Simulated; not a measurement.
## C41O: single-point calculation (part 2 of 2)

The same run, continued: C41O (slab, 42 atoms in the cell); DFT PBE+D3(BJ), scalar-relativistic, plane waves, PAW, PAW set soft_1, no spin polarisation; cutoff 420 eV, 4×4×1 k-mesh, Gaussian smearing of 0.05 eV. The structure derives from an entry of the Crystallography Open Database.

Output, continued:
```
  k-point 1: bands = ["-26.0841", "-21.2315", "-20.9628", "-20.4824", "-20.2964", "-19.3873", "-19.1414", "-19.0350", "-18.9605", "-18.6203", "-18.4607", "-17.2569", "-17.1890", "-16.9878", "-16.9747", "-16.5779", "-16.4273", "-16.0900", "-15.9551", "-15.3393", "-15.3383", "-14.3009", "-14.2191", "-13.6473", "-13.5869", "-13.4797", "-13.4743", "-12.7779", "-12.7168", "-12.1149", "-12.0826", "-11.2546", "-11.2147", "-11.1798", "-11.0187", "-10.9864", "-10.4269", "-10.3986", "-10.3661", "-10.3457", "-9.9144", "-9.3302", "-9.2985", "-9.2337", "-9.2315", "-9.1353", "-9.1282", "-8.8246", "-8.7190", "-8.7163", "-8.3636", "-8.3054", "-8.1298", "-8.0205", "-7.7351", "-7.7117", "-7.5708", "-7.5689", "-7.5581", "-7.3545", "-7.3113", "-7.0507", "-6.7346", "-6.3755", "-6.3570", "-6.1285", "-5.8669", "-5.3160", "-5.2715", "-4.8579", "-4.8128", "-4.7423", "-4.7164", "-4.6205", "-4.5756", "-4.4301", "-4.1453", "-3.9984", "-3.9296", "-3.8660", "-3.6594", "-3.6206", "-3.4981", "-3.0478", "-2.9019", "-2.4828", "-2.3925", "-1.6140", "-1.6057", "-1.4988", "-1.4640", "-0.8799", "-0.8413", "-0.6801", "-0.5741", "-0.2263", "0.0864", "0.2994", "0.7340", "0.7585", "0.8278", "0.8312", "1.2235", "1.3198", "1.6429", "2.5775", "2.6658", "2.9062", "3.1372", "3.2335", "3.3955", "3.4737", "3.7032", "3.7602", "4.3644", "4.5671", "4.6479", "4.7084", "4.8854", "4.9338", "5.1211", "5.1324", "5.2138", "5.4553", "5.5799", "5.6669", "5.7184"]
  k-point 2: bands = ["-26.0841", "-20.9482", "-20.9473", "-20.7121", "-20.7111", "-19.1276", "-19.1265", "-18.9151", "-18.9139", "-17.9979", "-17.9976", "-17.9908", "-17.9904", "-16.6203", "-16.6189", "-16.5310", "-16.5297", "-16.1008", "-16.1006", "-16.0010", "-16.0009", "-13.3528", "-13.3520", "-13.3443", "-13.3430", "-12.9201", "-12.9193", "-12.8943", "-12.8934", "-12.5035", "-12.5034", "-12.4410", "-12.4409", "-11.2108", "-10.3131", "-10.3124", "-10.2751", "-10.2743", "-10.0005", "-9.9993", "-9.9849", "-9.9830", "-9.5017", "-9.5007", "-9.3594", "-9.3592", "-9.3542", "-9.3534", "-8.7192", "-8.7171", "-7.9260", "-7.9250", "-7.8631", "-7.8623", "-7.8374", "-7.8364", "-7.6399", "-7.6386", "-7.3691", "-7.3689", "-7.3681", "-7.3678", "-6.2045", "-6.2027", "-6.1270", "-5.4808", "-5.4805", "-5.4767", "-5.4765", "-5.1029", "-5.1003", "-4.8485", "-4.8323", "-4.6054", "-4.6011", "-4.2059", "-4.2043", "-4.0306", "-4.0305", "-3.8827", "-3.8820", "-3.5897", "-3.5894", "-3.5826", "-3.5825", "-1.9836", "-1.9832", "-1.9587", "-1.9561", "-1.1052", "-1.0959", "-1.0796", "-1.0766", "-0.0633", "-0.0600", "0.2680", "0.2686", "0.7301", "0.7589", "0.8928", "0.8946", "0.9147", "0.9157", "1.2741", "1.2748", "1.5518", "1.5540", "2.9892", "3.0675", "3.6793", "3.7038", "3.7895", "3.9295", "4.1255", "4.1573", "4.1713", "4.1825", "4.2122", "4.2303", "4.8109", "4.8874", "4.9266", "5.1300", "5.6382", "5.7193", "5.8654", "5.9156"]
  k-point 9: bands = ["-26.0841", "-20.9003", "-20.8987", "-20.7648", "-20.7631", "-19.0818", "-19.0798", "-18.9658", "-18.9636", "-18.0971", "-18.0967", "-17.8864", "-17.8860", "-16.6105", "-16.6083", "-16.5517", "-16.5489", "-16.0711", "-16.0711", "-16.0202", "-16.0196", "-13.3639", "-13.3621", "-13.3359", "-13.3338", "-12.9454", "-12.9440", "-12.8655", "-12.8639", "-12.4951", "-12.4950", "-12.4475", "-12.4473", "-11.2108", "-10.3111", "-10.3096", "-10.2829", "-10.2824", "-9.9937", "-9.9924", "-9.9920", "-9.9884", "-9.3696", "-9.3684", "-9.3419", "-9.3413", "-9.2039", "-9.2022", "-8.7197", "-8.7171", "-8.3089", "-8.3074", "-7.8502", "-7.8492", "-7.8489", "-7.8468", "-7.3745", "-7.3744", "-7.3675", "-7.3667", "-7.3507", "-7.3491", "-6.5760", "-6.5737", "-6.1561", "-6.1552", "-6.1264", "-4.8766", "-4.8747", "-4.8611", "-4.8461", "-4.6766", "-4.6719", "-4.6553", "-4.6544", "-4.5742", "-4.5692", "-4.1435", "-4.1434", "-3.7679", "-3.7672", "-3.6717", "-3.6714", "-3.3209", "-3.3207", "-2.0862", "-2.0832", "-1.8655", "-1.8648", "-1.2038", "-1.1905", "-0.9962", "-0.9944", "-0.0762", "-0.0740", "0.3656", "0.3658", "0.6519", "0.6576", "0.7286", "0.7470", "0.9505", "0.9511", "1.5586", "1.5594", "1.6565", "1.6569", "3.1991", "3.3720", "3.7415", "3.7433", "4.0404", "4.1469", "4.1849", "4.3540", "4.3679", "4.4572", "4.6190", "4.6304", "4.7309", "4.7404", "5.0685", "5.1442", "5.2205", "5.2324", "5.3824", "5.3827"]
```

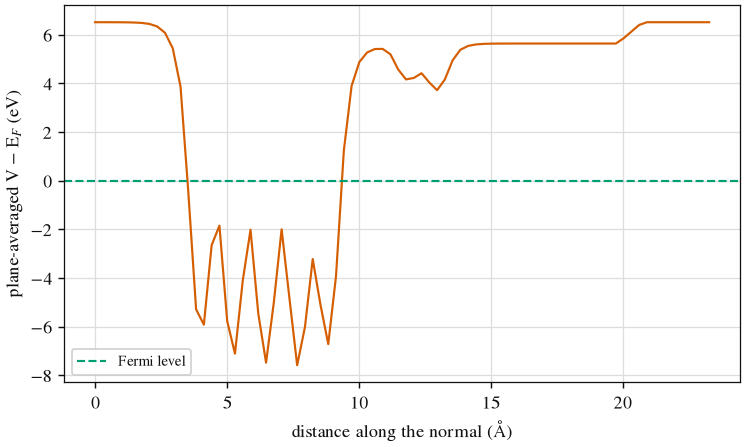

Fig. 1: Plane average of the electrostatic potential energy of an electron across the cell, from the Fermi level. The vacuum level lies 5.64 eV above the Fermi level on the upper side and 6.52 eV on the lower.

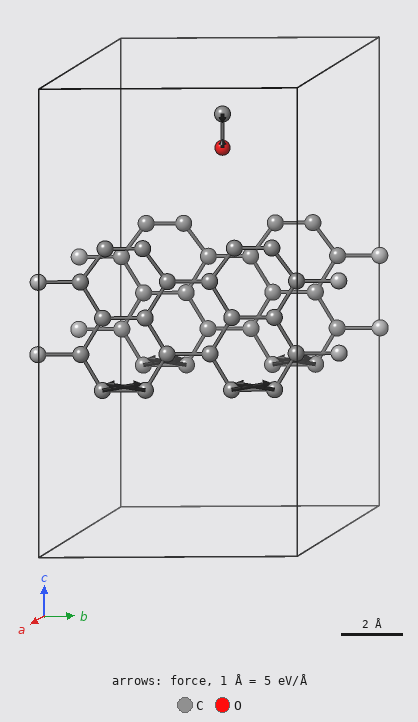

Fig. 2: Forces on the atoms as black arrows (ball-and-stick view of the cell of the calculation, with the vacuum cut short, seen slightly off an axis; neighbours outside the cell are drawn fainter); the smallest are left out. The largest act on C1, C2, C3, C4, C5, C6 and 2 more (6.72 eV/Å). Atoms are counted from 1 in the order of the input and aren't labelled in the picture. The geometry is not a stationary point of this energy.

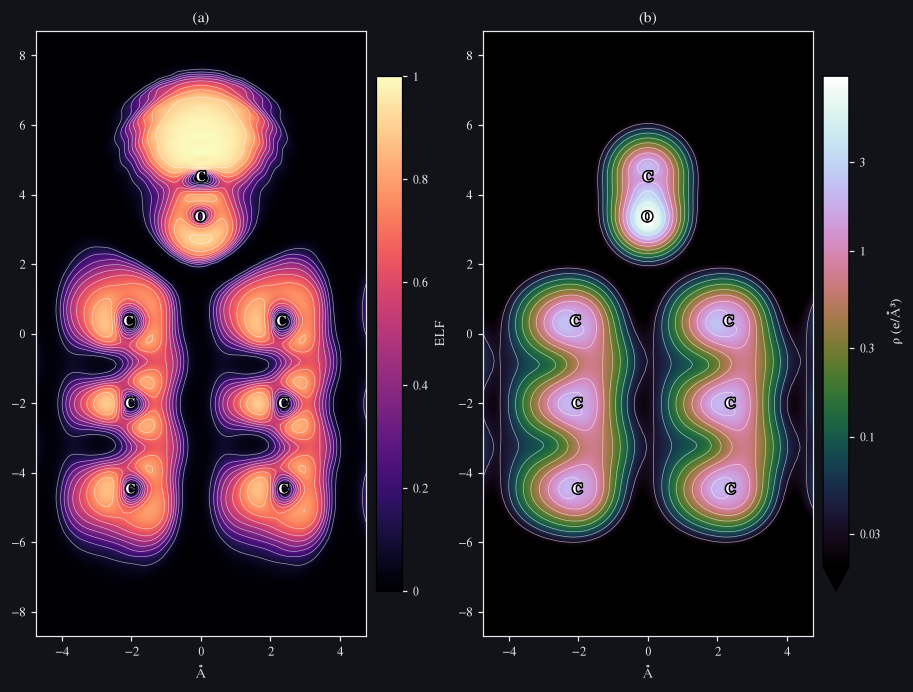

Fig. 3: (a) electron localisation function; (b) valence pseudo-density on the (11̄0) plane of the calculation cell, a cut from vacuum to vacuum. The section cuts through C and O sites. C–O (1.15 Å): ρ at the midpoint is about 3.9 e/Å³; the ELF peaks at about 0.85 between the atoms (inside overlapping PAW spheres, so only a guide); a double or triple bond. The density dies away to nearly zero in the vacuum. The fields are those of the smooth PAW valence density.

The run was set up as follows.

The input:
```yaml
crystal:
  lattice:
    - [7.2946484529, 0.0, 0.0]
    - [-3.3317658888, 7.8620301908, 0.0]
    - [0.0, 0.0, 23.5809581753]
  atoms:
    - { symbol: C, position: [0.250089967, 0.1666966556, 0.1696283913] }
    - { symbol: C, position: [0.250089967, 0.6666966556, 0.1696283913] }
    - { symbol: C, position: [0.750089967, 0.1666966556, 0.1696283913] }
    - { symbol: C, position: [0.750089967, 0.6666966556, 0.1696283913] }
    - { symbol: C, position: [0.2499100331, 0.3333033443, 0.1696283913] }
    - { symbol: C, position: [0.2499100331, 0.8333033443, 0.1696283913] }
    - { symbol: C, position: [0.7499100331, 0.3333033443, 0.1696283913] }
    - { symbol: C, position: [0.7499100331, 0.8333033444, 0.1696283913] }
    - { symbol: C, position: [0.250089967, 0.4166966556, 0.2218942371] }
    - { symbol: C, position: [0.250089967, 0.9166966556, 0.2218942371] }
    - { symbol: C, position: [0.750089967, 0.4166966556, 0.2218942371] }
    - { symbol: C, position: [0.750089967, 0.9166966556, 0.2218942371] }
    - { symbol: C, position: [0.249910033, 0.0833033444, 0.2218942371] }
    - { symbol: C, position: [0.2499100331, 0.5833033443, 0.2218942371] }
    - { symbol: C, position: [0.7499100331, 0.0833033444, 0.2218942371] }
    - { symbol: C, position: [0.749910033, 0.5833033443, 0.2218942371] }
    - { symbol: C, position: [0.2500106171, 0.1676584831, 0.2741412246] }
    - { symbol: C, position: [0.2500106171, 0.6676584831, 0.2741412246] }
    - { symbol: C, position: [0.7500106171, 0.1676584831, 0.2741412246] }
    - { symbol: C, position: [0.7500106171, 0.6676584831, 0.2741412246] }
    - { symbol: C, position: [0.2499893829, 0.3323415169, 0.2741412246] }
    - { symbol: C, position: [0.2499893829, 0.8323415169, 0.2741412246] }
    - { symbol: C, position: [0.7499893829, 0.3323415169, 0.2741412246] }
    - { symbol: C, position: [0.7499893829, 0.8323415169, 0.2741412246] }
    - { symbol: C, position: [0.250064313, 0.4183240206, 0.326619241] }
    - { symbol: C, position: [0.250064313, 0.9183240206, 0.326619241] }
    - { symbol: C, position: [0.750064313, 0.4183240206, 0.326619241] }
    - { symbol: C, position: [0.750064313, 0.9183240206, 0.326619241] }
    - { symbol: C, position: [0.249935687, 0.0816759794, 0.326619241] }
    - { symbol: C, position: [0.249935687, 0.5816759794, 0.326619241] }
    - { symbol: C, position: [0.749935687, 0.0816759794, 0.326619241] }
    - { symbol: C, position: [0.749935687, 0.5816759794, 0.326619241] }
    - { symbol: C, position: [0.2498811856, 0.177216764, 0.3744953072] }
    - { symbol: C, position: [0.2498811856, 0.677216764, 0.3744953072] }
    - { symbol: C, position: [0.7498811856, 0.177216764, 0.3744953072] }
    - { symbol: C, position: [0.7498811856, 0.677216764, 0.3744953072] }
    - { symbol: C, position: [0.2501188144, 0.322783236, 0.3744953072] }
    - { symbol: C, position: [0.2501188144, 0.822783236, 0.3744953072] }
    - { symbol: C, position: [0.7501188144, 0.322783236, 0.3744953072] }
    - { symbol: C, position: [0.7501188144, 0.822783236, 0.3744953072] }
    - { symbol: O, position: [0.4998811856, 0.552216764, 0.5017166006] }
    - { symbol: C, position: [0.4998811856, 0.552216764, 0.5504847631] }
basis:
  ecutwfc: 420
kpoints:
  mp_grid: { grid: [4, 4, 1] }
hamiltonian:
  xc: pbe
  pseudopotentials: { kind: paw, paw: { folder: soft_1 } }
  dispersion: d3bj
scf:
  occupations: { method: gaussian, width: 0.05 }
output:
  forces: true
  eigenvalues: true
  write_density: true
  write_potential: true
  elf: true
  volumetric_format: npy
efield:
  axis: 3
  dipole_correction: true
  ramp_width: 0.04
```

Command:
```bash
dft run input.yaml --threads 4 --pin off --max-ram 12288MiB --backend cpu --events-out ev --progress --plain --runs-dir out
```

Summary:

- outcome: converged
- electrons treated: 170
- free energy: −10820.0822 eV
- vacuum level above the Fermi level, top face: 5.64 eV
- vacuum level above the Fermi level, bottom face: 6.52 eV
- Fermi energy: −2.559 eV
- gap on the k-point mesh: 0.01 eV
- work function (upper face): 5.64 eV
- largest force (length of the vector): 6.718 eV/Å
- hardware: 4 threads of Intel Xeon @ 2.50GHz (Skylake/Cascade Lake), 32 GiB of memory available, shared host
- wall time: 63 s (CPU time 4.1 min)
- peak memory: 3.8 GiB

Remarks:

Warnings of the run: the exchange-correlation potential is rough where the density is thin.
